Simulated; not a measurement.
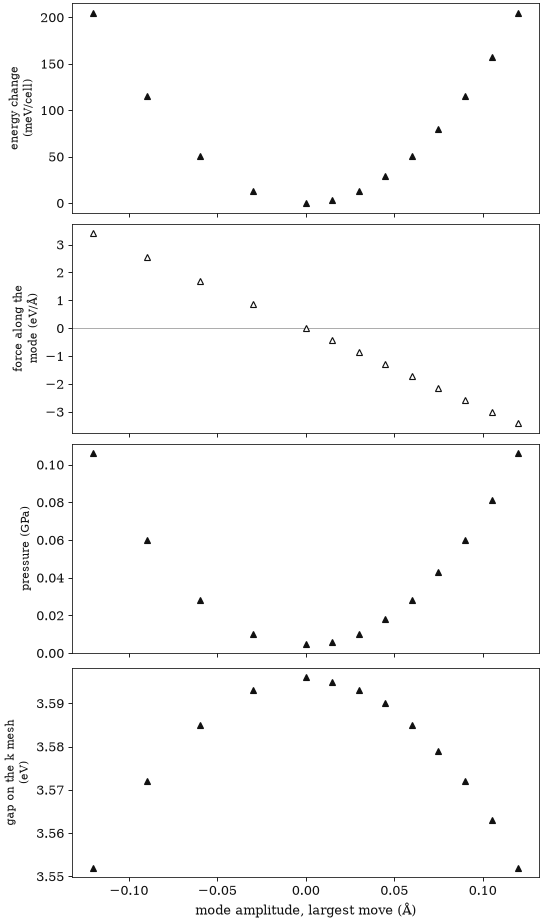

The plot gives the computed energy change, force along the mode, pressure and gap on the k mesh against mode amplitude for C, space group P6_3/mmc (No. 194).

Starting cell:
```
CELL_PARAMETERS angstrom
2.50319 0.00000 0.00000
-1.25160 2.16783 0.00000
0.00000 0.00000 8.33777
ATOMIC_POSITIONS crystal
C 0.33333 0.66667 0.03137
C 0.33333 0.66667 0.53137
C 0.66667 0.33333 0.28137
C 0.66667 0.33333 0.78137
C 0.33333 0.66667 0.21863
C 0.33333 0.66667 0.71863
C 0.66667 0.33333 0.46863
C 0.66667 0.33333 0.96863
```

Displacement pattern for amplitude 1 (x, y, z for each atom, in the order of the cell):
```
atom      x     y     z
  C1  -1.00  0.00  0.00
  C2   1.00  0.00  0.00
  C3   0.00  0.00  0.00
  C4   0.00  0.00  0.00
  C5  -0.21  0.00  0.00
  C6   0.21  0.00  0.00
  C7   0.98  0.00  0.00
  C8  -0.98  0.00  0.00
```

Calculation: a normal mode of the cell frozen into a crystal at growing amplitude, by plane-wave density functional theory with PAW datasets, free energies less that of the undisturbed cell, pressure positive in compression; scalar-relativistic. Level: r2SCAN, no spin polarisation.

```csv
setting,value
wave cutoff,500 eV
k mesh,12×12×4
occupations,Gaussian
smearing width,0.05 eV
k shift,"(0, 0, 0) (mesh steps)"
start,relaxed
```

The points at mode amplitude −0.09, −0.03, 0.06 and 0.12 follow from computed ones by symmetry.

Does the undistorted structure sit at the bottom of the curve?

Yes: the energy rises on both sides of the starting structure, which is therefore a minimum along this path.

How does the force along the mode vary with mode amplitude?

It falls from 3.41 eV/Å at mode amplitude −0.120 Å to −3.41 eV/Å at 0.120 Å, and changes sign near 0.000 Å.

What does the pressure do across the range?

It goes from 0.106 GPa at mode amplitude −0.120 Å to 0.106 GPa at 0.120 Å, not monotonically, with a low of 0.005 GPa at 0.000 Å.

Cost: 9 of the runs behind this (r2SCAN single point; inputs of 8 atoms) took 5.2 to 20 s of wall time each (median 19 s), on 2 threads of Arm Neoverse V1. Launch command: `dft run input.yaml --threads 2 --pin off --max-ram 5120MiB --backend cpu --events-out ev --progress --plain --runs-dir out`. The hosts were shared, so the times are rough. The program was a development build.
